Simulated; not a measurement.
# Sb (Fm-3m): equation of state

Aim: energy against volume of Sb in PBE, for its equilibrium volume and stiffness.

Program: an electronic-structure code. These are calculated values, not measurements. Logs are shortened: lines on timing, memory, paths and dates and some standing lists are left out, and cuts for length are marked.

## (1) The structure

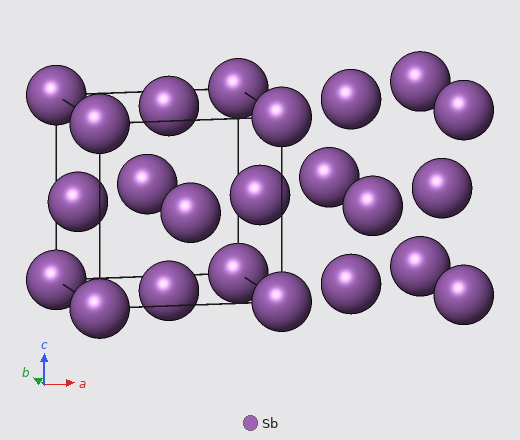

The structure, seen slightly off an axis (antimony purple).

This isn't the form of Sb at room conditions, which is rhombohedral.

## (2) Single point, PBE, 25.07 Å³/atom (volume scaled by 0.94)

Contents of input.yaml:

```yaml
crystal:
  lattice:
    - [0.0, 2.3228362346, 2.3228362346]
    - [2.3228362346, 0.0, 2.3228362346]
    - [2.3228362346, 2.3228362346, 0.0]
  atoms:
    - { symbol: Sb, position: [0.0, 0.0, 0.0] }
hamiltonian:
  xc: pbe
  pseudopotentials: { kind: paw }
kpoints:
  mp_grid: { grid: [10, 10, 10] }
scf:
  occupations: { method: fermi_dirac, width: 0.05 }
output:
  forces: true
  stress: true
  eigenvalues: true
```

Potentials or basis: built-in PAW.

Started as:

```
> dft run input.yaml --threads 2 --pin off --max-ram 5120MiB --backend cpu --events-out ev --progress --plain --runs-dir out
```

What it wrote:

```text
Warning: RAYON_NUM_THREADS=2 ignored (pool sized by the plan → 2); use --threads N
Engine: dft, x86_64-unknown-linux-gnu
Pseudopotentials: kind: paw
Pseudopotential: Sb, paw, valence charge 15, recommended cutoff 420 eV (normal), Sb.paw
Functional definition: PBE
  parameter kappa = 0.804
  parameter beta = 0.06672455060314922
  exchange = pbe_x(kappa = kappa, mu = beta*pi^2/3)
  correlation = pbe_c(beta = beta)
Crystal: 1 atoms, lattice volume = 25.066 Å³
Basis set: ecut = 420 eV, 531 PW (Γ), exchange–correlation on 48×48×48 points (8 copies of the dense FFT grid, shifted against one another)
Bands: 12, of which v1, the nominal top of the filled ones, is band 8 counted from 1 (7 counted from 0)
Symmetry: 48 space group operations
Space group: Fm-3m (ITA 225), of the structure as read, at distance tolerance 2.9e-5 Å
k-points: 47 of 1000
Non-local potential: Sb, projectors of the file, l = 0: 2, l = 1: 2, l = 2: 2, l = 3: 2
PAW form: soft (Blöchl's): semilocal exchange-correlation on the pseudo side does not see the compensation charge
PAW one-centre angular grid: Sb, 590 points (default); XC on 64 Gauss nodes
Initial density: superposition of atomic densities (neutral atoms: chi_scale 0, normalization atom), corrected by the library's trained network
Initial wavefunctions: pseudopotential atomic-orbital guess
Functional: x = pbe(κ = 0.804, μ = 0.2195149727645171), c = pbe(β = 0.06672455060314922)
SCF iter   1: F=—  HF=-6484.125685 eV  |F-HF|=—  |Δ(HF+E_count)|=         —  Δρ=1.13e-3  dr2=2.58e-4  ethr=1.77e-3  ⟨swp⟩=5.8  Hψ=3330  notcnv=0
preconditioner: auto → none  [metal: Δε(μ)=0.024 eV  Ē_g=13.031 eV  σ=0.050 eV  W_gap=0.12  n_scr=8 (ndim 8)  ℏωp=16.6 eV  f_vac=0.000  D(μ)=0.79/eV (n_scr^D=8)  sad-step TF]
SCF iter   2: F=—  HF=-6484.125218 eV  |F-HF|=—  |Δ(HF+E_count)|=   4.67e-4  Δρ=8.24e-4  dr2=1.97e-4  ethr=1.72e-6  ⟨swp⟩=2.0  Hψ=1238  notcnv=0
SCF iter   3: F=—  HF=-6484.125240 eV  |F-HF|=—  |Δ(HF+E_count)|=   2.24e-5  Δρ=2.33e-4  dr2=8.99e-6  ethr=1.31e-6  ⟨swp⟩=3.0  Hψ=887  notcnv=0
SCF iter   4: F=—  HF=-6484.125245 eV  |F-HF|=—  |Δ(HF+E_count)|=   4.89e-6  Δρ=8.16e-5  dr2=1.88e-6  ethr=5.99e-8  ⟨swp⟩=2.0  Hψ=651  notcnv=0
SCF iter   5: F=—  HF=-6484.125244 eV  |F-HF|=—  |Δ(HF+E_count)|=   1.26e-6  Δρ=2.25e-5  dr2=1.43e-7  ethr=1.25e-8  ⟨swp⟩=2.0  Hψ=853  notcnv=0
SCF iter   6: F=-6484.125243 eV  HF=-6484.125243 eV  |F-HF|=5.02e-9  |Δ(HF+E_count)|=   1.01e-7  Δρ=3.63e-6  dr2=3.76e-9  ethr=6.67e-10  ⟨swp⟩=5.6  Hψ=2129  notcnv=0
SCF 1 converged in 6 iterations: F = -6484.125243 eV  dr2 = 3.76e-9
SCF converged after 6 iterations
Free energy (F): -6484.125243 eV
Harris-Foulkes:  -6484.125243 eV  (|F-HF|=5.02e-9)
Internal energy: -6484.118934 eV  (E = F + TS)
E sigma→0 (E₀):  -6484.122089 eV
Entropy (-TS):   -0.006310 eV (-6.310 meV/atom)
Fermi energy:    12.847081 eV
--- Per-component energies (eV) ---
  E_band       = -127.763377
  E_kinetic    = 207.765636
  E_local      = -1375.150343  (includes V_loc(G=0)·N_el)
  E_nonlocal   = 361.701157
  E_hartree    = 634.020384
  E_xc         = -139.133762
  E_vxc        = -97.159944  (∫ρ·V_xc dr)
  E_paw        = -4574.566657  (= ΣΔE_a)
  E_vpaw       = -492.957630  (= ΣTr[D̂ρ^β])
  E_aug_tail   = -0.000001  (compensation charges beyond the density's cutoff)
  E_ewald      = -1598.755347
  E_smearing   = -0.006310  (= −TS)
  E_closure    = 0.000000  (closes the sum)
  Σ components = -6484.125243   (vs F -6484.125243, Δ=0.00e0)
--- Forces (eV/Å), atoms counted from 1 ---
  atom   1  Sb    -0.00000000    -0.00000000     0.00000000
  max |Σ_I F_I| component: 2.30e-31 eV/Å
--- Stress (GPa, compression-positive) ---
        6.330190       0.000000      -0.000000
        0.000000       6.330190       0.000000
        0.000000       0.000000       6.330190
  P = ⅓ Tr σ = 6.3302 GPa (63.302 kbar)
--- Band table (eV; the first three rows and the last of 47) ---
  k-point 0: bands = ["-16.5012", "-16.5012", "-16.5012", "-16.4516", "-16.4516", "-0.6382", "18.7352", "18.7352", "18.7352", "23.0318", "23.6804", "23.6804"]
  k-point 1: bands = ["-16.5001", "-16.4961", "-16.4961", "-16.4513", "-16.4513", "-0.4261", "16.8596", "18.4509", "18.4509", "22.0654", "24.1730", "24.1730"]
  k-point 2: bands = ["-16.4974", "-16.4882", "-16.4882", "-16.4447", "-16.4447", "0.2071", "13.6624", "17.8725", "17.8725", "21.6221", "24.5257", "24.5257"]
  k-point 46: bands = ["-16.4964", "-16.4875", "-16.4453", "-16.4261", "-16.3869", "5.6263", "8.7805", "10.2336", "11.3156", "21.8008", "22.4281", "26.1897"]
```

It took 0.56 s on 2 threads of Intel Xeon 6975P-C (Granite Rapids), shared host; peak memory 0.34 GiB.

What came out:

```yaml
Free_energy: -6484.1252 eV
Pressure: 6.3 GPa
Band_gap_on_the_k_mesh: none (metal or under the smearing width)
```

## (3) Single point, PBE, 25.60 Å³/atom (volume scaled by 0.96)

input.yaml: that of step 2 with these lines changed.

```diff
@@ -2,5 +2,5 @@
   lattice:
-    - [0.0, 2.3228362346, 2.3228362346]
-    - [2.3228362346, 0.0, 2.3228362346]
-    - [2.3228362346, 2.3228362346, 0.0]
+    - [0.0, 2.3391947752, 2.3391947752]
+    - [2.3391947752, 0.0, 2.3391947752]
+    - [2.3391947752, 2.3391947752, 0.0]
   atoms:
```

Potentials or basis: built-in PAW.

Started as:

```
> dft run input.yaml --threads 2 --pin off --max-ram 5120MiB --backend cpu --events-out ev --progress --plain --runs-dir out
```

It took 0.59 s on 2 threads of Intel Xeon 6975P-C (Granite Rapids), shared host; peak memory 0.33 GiB.

Results (log left out):

```yaml
Free_energy: -6484.1435 eV
Pressure: 4.7 GPa
Band_gap_on_the_k_mesh: none (metal or under the smearing width)
```

## (4) Single point, PBE, 26.13 Å³/atom (volume scaled by 0.98)

input.yaml: that of step 3 with these lines changed.

```diff
@@ -2,5 +2,5 @@
   lattice:
-    - [0.0, 2.3391947752, 2.3391947752]
-    - [2.3391947752, 0.0, 2.3391947752]
-    - [2.3391947752, 2.3391947752, 0.0]
+    - [0.0, 2.3553276627, 2.3553276627]
+    - [2.3553276627, 0.0, 2.3553276627]
+    - [2.3553276627, 2.3553276627, 0.0]
   atoms:
```

Started as:

```
> dft run input.yaml --threads 2 --pin off --max-ram 5120MiB --backend cpu --events-out ev --progress --plain --runs-dir out
```

Run time: 0.59 s. Hardware: 2 threads of Intel Xeon 6975P-C (Granite Rapids), shared host; peak memory 0.33 GiB.

The run converged. Its results:

- Free energy: -6484.1566 eV
- Pressure: 3.2 GPa
- Band gap on the k mesh: none (metal or under the smearing width)

## (5) Single point, PBE, 26.67 Å³/atom

input.yaml: that of step 4 with these lines changed.

```diff
@@ -2,5 +2,5 @@
   lattice:
-    - [0.0, 2.3553276627, 2.3553276627]
-    - [2.3553276627, 0.0, 2.3553276627]
-    - [2.3553276627, 2.3553276627, 0.0]
+    - [0.0, 2.3712425216, 2.3712425216]
+    - [2.3712425216, 0.0, 2.3712425216]
+    - [2.3712425216, 2.3712425216, 0.0]
   atoms:
```

Started as:

```
> dft run input.yaml --threads 2 --pin off --max-ram 5120MiB --backend cpu --events-out ev --progress --plain --runs-dir out
```

Wall time 0.63 s (2 threads of Intel Xeon 6975P-C (Granite Rapids), shared host); peak memory 0.34 GiB.

The run converged. Its results:

- Free energy: -6484.1650 eV
- Pressure: 1.9 GPa
- Band gap on the k mesh: none (metal or under the smearing width)

## (6) Single point, PBE, 27.20 Å³/atom (volume scaled by 1.02)

Contents of input.yaml:

```yaml
crystal:
  lattice:
    - [0.0, 2.3869465721, 2.3869465721]
    - [2.3869465721, 0.0, 2.3869465721]
    - [2.3869465721, 2.3869465721, 0.0]
  atoms:
    - { symbol: Sb, position: [0.0, 0.0, 0.0] }
hamiltonian:
  xc: pbe
  pseudopotentials: { kind: paw }
kpoints:
  mp_grid: { grid: [10, 10, 10] }
scf:
  occupations: { method: fermi_dirac, width: 0.05 }
output:
  forces: true
  stress: true
  eigenvalues: true
  write_density: true
  write_potential: true
  elf: true
  volumetric_format: npy
```

Potentials or basis: built-in PAW.

Started as:

```
> dft run input.yaml --threads 2 --pin off --max-ram 5120MiB --backend cpu --events-out ev --progress --plain --runs-dir out
```

What it wrote:

```text
Warning: RAYON_NUM_THREADS=2 ignored (pool sized by the plan → 2); use --threads N
[... 8 set-up lines as earlier in the session ...]
Crystal: 1 atoms, lattice volume = 27.199 Å³
Basis set: ecut = 420 eV, 531 PW (Γ), exchange–correlation on 48×48×48 points (8 copies of the dense FFT grid, shifted against one another)
Bands: 12, of which v1, the nominal top of the filled ones, is band 8 counted from 1 (7 counted from 0)
[... 1 set-up line as earlier in the session ...]
Space group: Fm-3m (ITA 225), of the structure as read, at distance tolerance 3.0e-5 Å
k-points: 47 of 1000
[... 6 set-up lines as earlier in the session ...]
SCF iter   1: F=—  HF=-6484.169570 eV  |F-HF|=—  |Δ(HF+E_count)|=         —  Δρ=7.69e-4  dr2=1.17e-4  ethr=1.77e-3  ⟨swp⟩=5.7  Hψ=3338  notcnv=0
preconditioner: auto → none  [metal: Δε(μ)=0.088 eV  Ē_g=12.487 eV  σ=0.050 eV  W_gap=0.41  n_scr=8 (ndim 8)  ℏωp=15.9 eV  f_vac=0.000  D(μ)=0.79/eV (n_scr^D=8)  sad-step TF]
SCF iter   2: F=—  HF=-6484.169114 eV  |F-HF|=—  |Δ(HF+E_count)|=   4.56e-4  Δρ=5.86e-4  dr2=9.83e-5  ethr=7.82e-7  ⟨swp⟩=2.4  Hψ=1312  notcnv=0
SCF iter   3: F=—  HF=-6484.169133 eV  |F-HF|=—  |Δ(HF+E_count)|=   1.92e-5  Δρ=2.36e-4  dr2=1.25e-5  ethr=6.55e-7  ⟨swp⟩=2.9  Hψ=916  notcnv=0
SCF iter   4: F=—  HF=-6484.169145 eV  |F-HF|=—  |Δ(HF+E_count)|=   1.19e-5  Δρ=7.13e-5  dr2=1.18e-6  ethr=8.35e-8  ⟨swp⟩=2.0  Hψ=650  notcnv=0
SCF iter   5: F=—  HF=-6484.169144 eV  |F-HF|=—  |Δ(HF+E_count)|=   5.09e-7  Δρ=2.18e-5  dr2=1.26e-7  ethr=7.86e-9  ⟨swp⟩=2.0  Hψ=871  notcnv=0
SCF iter   6: F=-6484.169144 eV  HF=-6484.169144 eV  |F-HF|=2.08e-9  |Δ(HF+E_count)|=   9.52e-8  Δρ=2.56e-6  dr2=1.23e-9  ethr=6.67e-10  ⟨swp⟩=9.5  Hψ=3488  notcnv=0
SCF 1 converged in 6 iterations: F = -6484.169144 eV  dr2 = 1.23e-9
SCF converged after 6 iterations
Free energy (F): -6484.169144 eV
Harris-Foulkes:  -6484.169144 eV  (|F-HF|=2.08e-9)
Internal energy: -6484.162834 eV  (E = F + TS)
E sigma→0 (E₀):  -6484.165989 eV
Entropy (-TS):   -0.006310 eV (-6.310 meV/atom)
Fermi energy:    11.498070 eV
--- Per-component energies (eV) ---
  E_band       = -146.573220
  E_kinetic    = 206.406012
  E_local      = -1441.115249  (includes V_loc(G=0)·N_el)
  E_nonlocal   = 361.340464
  E_hartree    = 657.790435
  E_xc         = -138.487545
  E_vxc        = -96.274102  (∫ρ·V_xc dr)
  E_paw        = -4574.282130  (= ΣΔE_a)
  E_vpaw       = -492.509434  (= ΣTr[D̂ρ^β])
  E_aug_tail   = -0.000002  (compensation charges beyond the density's cutoff)
  E_ewald      = -1555.814819
  E_smearing   = -0.006310  (= −TS)
  E_closure    = 0.000000  (closes the sum)
  Σ components = -6484.169144   (vs F -6484.169144, Δ=0.00e0)
--- Forces (eV/Å), atoms counted from 1 ---
  atom   1  Sb    -0.00000000    -0.00000000    -0.00000000
  max |Σ_I F_I| component: 2.79e-31 eV/Å
--- Stress (GPa, compression-positive) ---
        0.643802      -0.000000      -0.000000
       -0.000000       0.643802       0.000000
       -0.000000      -0.000000       0.643802
  P = ⅓ Tr σ = 0.6438 GPa (6.438 kbar)
--- Band table (eV; the first three rows and the last of 47) ---
  k-point 0: bands = ["-17.8051", "-17.8051", "-17.8051", "-17.7689", "-17.7689", "-1.3305", "16.7646", "16.7646", "16.7646", "21.6968", "21.9645", "21.9645"]
  k-point 1: bands = ["-17.8041", "-17.8012", "-17.8012", "-17.7686", "-17.7686", "-1.1344", "15.0945", "16.5231", "16.5231", "20.5507", "22.3922", "22.3922"]
  k-point 2: bands = ["-17.8017", "-17.7955", "-17.7955", "-17.7635", "-17.7635", "-0.5510", "12.1677", "16.0164", "16.0164", "19.9917", "22.7166", "22.7166"]
  k-point 46: bands = ["-17.8004", "-17.7940", "-17.7626", "-17.7493", "-17.7195", "4.1638", "7.7852", "9.1303", "10.1746", "19.9799", "20.7837", "24.3822"]
```

rho_z.tsv:

```text
# z_ang	rho[e/angstrom^3]
# format = dft-planar-average/11
# lattice	0.000000000	2.386946572	2.386946572
# lattice	2.386946572	0.000000000	2.386946572
# lattice	2.386946572	2.386946572	0.000000000
# sites	1
# site	51	0.000000000	0.000000000	0.000000000
0.000000	1.515779e0
0.140652	1.422700e0
0.281304	1.183864e0
0.421957	8.916653e-1
0.562609	6.314623e-1
0.703261	4.428546e-1
[... 16 lines left out ...]
3.094348	1.183864e0
3.235000	1.422700e0
```

Run time: 0.85 s. Hardware: 2 threads of Intel Xeon 6975P-C (Granite Rapids), shared host; peak memory 0.33 GiB.

What came out:

```yaml
Free_energy: -6484.1691 eV
Pressure: 0.6 GPa
Band_gap_on_the_k_mesh: none (metal or under the smearing width)
```

## (7) Single point, PBE, 27.73 Å³/atom (volume scaled by 1.04)

Contents of input.yaml:

```yaml
crystal:
  lattice:
    - [0.0, 2.4024466595, 2.4024466595]
    - [2.4024466595, 0.0, 2.4024466595]
    - [2.4024466595, 2.4024466595, 0.0]
  atoms:
    - { symbol: Sb, position: [0.0, 0.0, 0.0] }
hamiltonian:
  xc: pbe
  pseudopotentials: { kind: paw }
kpoints:
  mp_grid: { grid: [10, 10, 10] }
scf:
  occupations: { method: fermi_dirac, width: 0.05 }
output:
  forces: true
  stress: true
  eigenvalues: true
```

Started as:

```
> dft run input.yaml --threads 2 --pin off --max-ram 5120MiB --backend cpu --events-out ev --progress --plain --runs-dir out
```

It took 0.66 s on 2 threads of Intel Xeon 6975P-C (Granite Rapids), shared host; peak memory 0.31 GiB.

Results (log left out):

```
Free energy            : -6484.1694 eV
Pressure               : -0.5 GPa
Band gap on the k mesh : none (metal or under the smearing width)
```

## (8) Single point, PBE, 28.27 Å³/atom (volume scaled by 1.06)

Contents of input.yaml:

```yaml
crystal:
  lattice:
    - [0.0, 2.4177492801, 2.4177492801]
    - [2.4177492801, 0.0, 2.4177492801]
    - [2.4177492801, 2.4177492801, 0.0]
  atoms:
    - { symbol: Sb, position: [0.0, 0.0, 0.0] }
hamiltonian:
  xc: pbe
  pseudopotentials: { kind: paw }
kpoints:
  mp_grid: { grid: [10, 10, 10] }
scf:
  occupations: { method: fermi_dirac, width: 0.05 }
output:
  forces: true
  stress: true
  eigenvalues: true
  write_density: true
  write_potential: true
  elf: true
  volumetric_format: npy
```

Started as:

```
> dft run input.yaml --threads 2 --pin off --max-ram 5120MiB --backend cpu --events-out ev --progress --plain --runs-dir out
```

It took 0.86 s on 2 threads of Intel Xeon 6975P-C (Granite Rapids), shared host; peak memory 0.34 GiB.

Results (log left out):

```
Free energy            : -6484.1659 eV
Pressure               : -1.6 GPa
Band gap on the k mesh : none (metal or under the smearing width)
```

## (9) Equation of state, PBE

Potentials or basis: built-in PAW.

No new run: the results of the series are fitted here.

What came out:

| Property | Result |
| --- | --- |
| Equilibrium volume | 27.49 Å³/atom |
| Bulk modulus | 58 GPa |
| Pressure derivative of the bulk modulus | 3.4 |

Energy against volume, from the lowest point:
| volume (Å³/atom) | energy (meV/atom) |
| --- | --- |
| 25.066 | 44.11 |
| 25.599 | 25.87 |
| 26.133 | 12.80 |
| 26.666 | 4.39 |
| 27.199 | 0.21 |
| 27.733 | 0.00 |
| 28.266 | 3.45 |

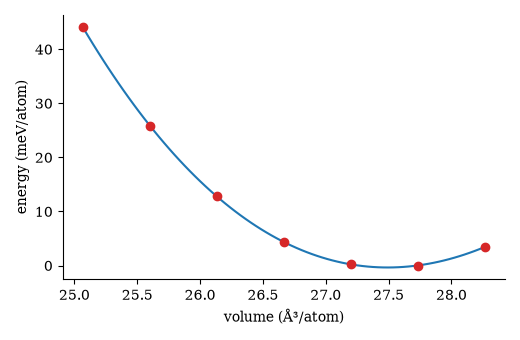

Energy against volume with the fitted curve.
